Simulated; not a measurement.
# Calculations on Al2GaN3

## 1. Relaxation

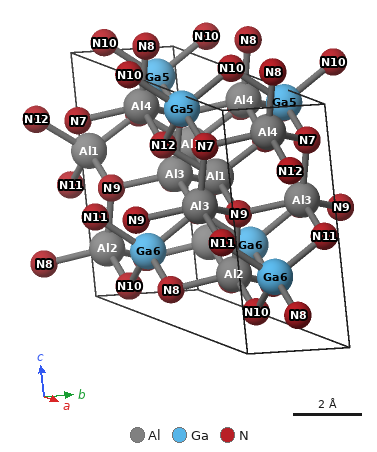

Crystalline Al2GaN3 (set up in Cm), before the relaxation. A ball-and-stick model of the conventional cell (2 times the calculation's cell), seen slightly off an axis. Lengths and directions refer to the drawn axes.

Case: biaxial strain in the a-b plane of +4.0 %; c and atoms relaxed.

Level of theory: DFT PBEsol, scalar-relativistic, plane waves, PAW.

The input:
```yaml
crystal:
  lattice:
    - [5.9729374693, -1.630592708, 0.0009480495]
    - [5.9729374693, 1.630592708, 0.0009480495]
    - [-1.9719886372, 0.0, 7.0031215191]
  atoms:
    - { symbol: Al, position: [0.9442296708, 0.9442296708, 0.3896305375] }
    - { symbol: Al, position: [0.889129844, 0.889129844, 0.7777347164] }
    - { symbol: Al, position: [0.2232499431, 0.2232499431, 0.44553422] }
    - { symbol: Al, position: [0.5545247336, 0.5545247336, 0.1140563147] }
    - { symbol: Ga, position: [0.2773207488, 0.2773207488, 0.0582207528] }
    - { symbol: Ga, position: [0.6096978263, 0.6096978263, 0.7223582314] }
    - { symbol: "N", position: [0.1467341232, 0.1467341232, 0.1823592047] }
    - { symbol: "N", position: [0.4805160238, 0.4805160238, 0.8499286809] }
    - { symbol: "N", position: [0.8171937053, 0.8171937053, 0.5123509257] }
    - { symbol: "N", position: [0.765016178, 0.765016178, 0.9027122484] }
    - { symbol: "N", position: [0.0958263938, 0.0958263938, 0.5656940895] }
    - { symbol: "N", position: [0.4319258093, 0.4319258093, 0.2442210681] }
basis:
  ecutwfc: 420
kpoints:
  mp_grid: { grid: [8, 8, 4] }
hamiltonian:
  xc: pbesol
scf:
  occupations: { method: gaussian, width: 0.02 }
output:
  forces: true
  stress: true
  eigenvalues: true
  write_density: true
  write_potential: true
  elf: true
  volumetric_format: npy
relax:
  adjacent_minimum: "off"
  f_tol: 0.008
  max_steps: 40
  cell: { stress_tol: 0.015, fix: [a, b, gamma] }
```

Command:
```bash
dft run input.yaml --threads 2 --pin off --max-ram 5120MiB --backend cpu --events-out ev --progress --plain --runs-dir out
```

What does the optimiser find from here?

Answer. After 5 accepted moves (7 points after the start) the energy has fallen by 15.1 meV per cell of the calculation. Largest force component: 0.3 eV/Å at the start, 0.00013 eV/Å at the end. The pressure goes from −9.50 to −8.87 GPa. The SCF was repeated twice at an unchanged geometry on a basis and grid sized afresh for the cell, which shifted the energy by 2.2 meV per cell of the calculation at most. The atom that moves furthest relative to the cell is N9 (0.021 Å along [1 0 3]). By element the largest moves are N 0.021 Å, Al 0.007 Å, Ga 0.005 Å. Cell: a unchanged at 11.946 Å, b unchanged at 3.261 Å, c 7.275 → 7.232 Å (−0.6 %), β 105.7° → 105.6°. Volume −0.5 %. Near-neighbour distances that change, for instance: Al2–N9 1.889 → 1.907 Å, Al3–N7 1.885 → 1.903 Å, Al2–N10 1.938 → 1.928 Å, Ga5–N7 2.003 → 1.994 Å. The space group stays Cm (No. 8).

## 2. Relaxation

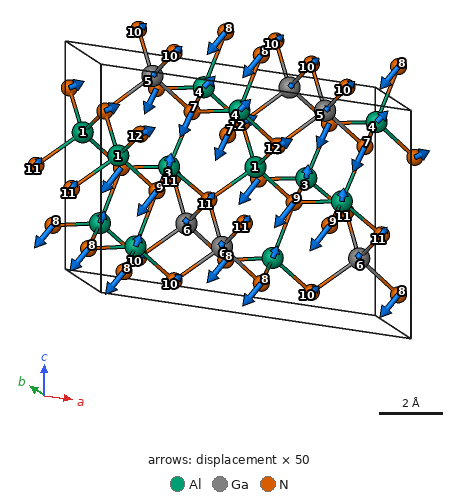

This is a relaxation of a crystal of Al2GaN3 (set up in Cm). The starting structure is drawn; blue arrows show the displacements (the part carried along by the change of the cell is left out), magnified 50 times.

Style: ball-and-stick. Shown: the conventional cell (2 times the calculation's cell), slightly off an axis. Lengths and directions refer to the drawn axes.

Case: biaxial strain in the a-b plane of -4.0 %; c and atoms relaxed.

Level of theory: DFT PBEsol, scalar-relativistic, plane waves, PAW. Set-up: plane-wave cutoff 420 eV; k-point mesh 8 × 8 × 4; occupations gaussian; smearing width 0.02 eV; no spin polarisation; cell relaxed at fixed a, b, gamma; force threshold 0.008 eV/Å; at most 40 steps.

What did the optimiser do to the structure, and how much energy did it gain?

Answer. After 5 accepted moves (7 points after the start) the energy has fallen by 1.9 meV per atom. The largest force component goes from 0.4 to 0.00028 eV/Å. The pressure goes from 12.78 to 11.46 GPa. At 2 points the geometry stayed and the basis and grid were re-selected for the new cell (energy shift of 0.1 meV per atom at most each time). An N atom moves most relative to the cell: 0.021 Å along [−1 0 −2]. By element the largest moves are N 0.021 Å, Al 0.011 Å, Ga 0.005 Å. The drawn cell changes as follows: a unchanged at 11.027 Å, b unchanged at 3.010 Å, c 7.570 → 7.607 Å (+0.5 %), β 103.9° → 104.1°; the volume changes by +0.4 %. Near-neighbour distances that change, for instance: Al–N 1.917 → 1.895 Å, Al–N 1.845 → 1.858 Å, Ga–N 1.911 → 1.921 Å, Al–N 1.861 → 1.871 Å. The space group stays Cm (No. 8).

## 3. Series

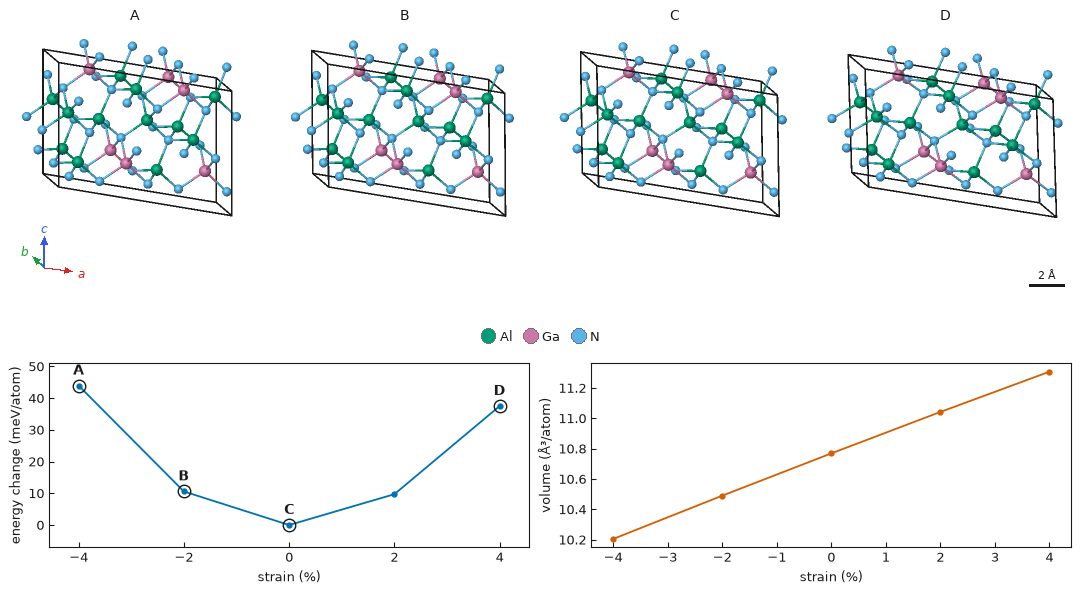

Members of a series of calculations on a crystal of Al2GaN3 (set up in Cm), marked on the first curve. Style: ball-and-stick. Shown: the conventional cell (2 times the calculation's cell), slightly off an axis. Lengths and directions refer to the drawn axes.

Computed with DFT PBEsol, scalar-relativistic, plane waves, PAW. Settings: plane-wave cutoff 420 eV; k-point mesh 8 × 8 × 4; occupations gaussian; smearing width 0.02 eV; no spin polarisation.

Q: Which kind of strain is it, and how does the structure respond?

A: Biaxial strain in the a–b plane, c and atoms relaxed. A (strain −4.0 %): energy change 44.0 meV/atom, volume 10.21 Å³ per atom. B (strain −2.0 %): energy change 10.6 meV/atom, volume 10.49 Å³ per atom. C (strain 0.0 %): energy change 0.0 meV/atom, volume 10.77 Å³ per atom. D (strain 4.0 %): energy change 37.5 meV/atom, volume 11.31 Å³ per atom. The rest compares A with D. The drawn cell changes as follows: a 11.027 → 11.946 Å (+8.3 %), b 3.010 → 3.261 Å (+8.3 %), c 7.607 → 7.232 Å (−4.9 %), β 104.1° → 105.6°; the volume changes by +10.8 %. Among the bonded contacts that change: Al–N 1.861 → 1.920 to 1.956 Å, Ga–N 1.904 → 1.962 to 1.980 Å, Ga–N 1.922 → 1.994 Å.

Wall-clock times with 12 atoms in the input, where recorded: PBEsol single point, 27 s; PBEsol cell relaxation (4 runs), 1.9 to 2.4 min each. They ran on 2 threads of AMD EPYC 7R43 (Zen 3). Each time covers all that its run computed. The hosts were shared, so the times are rough. The program was a development build.
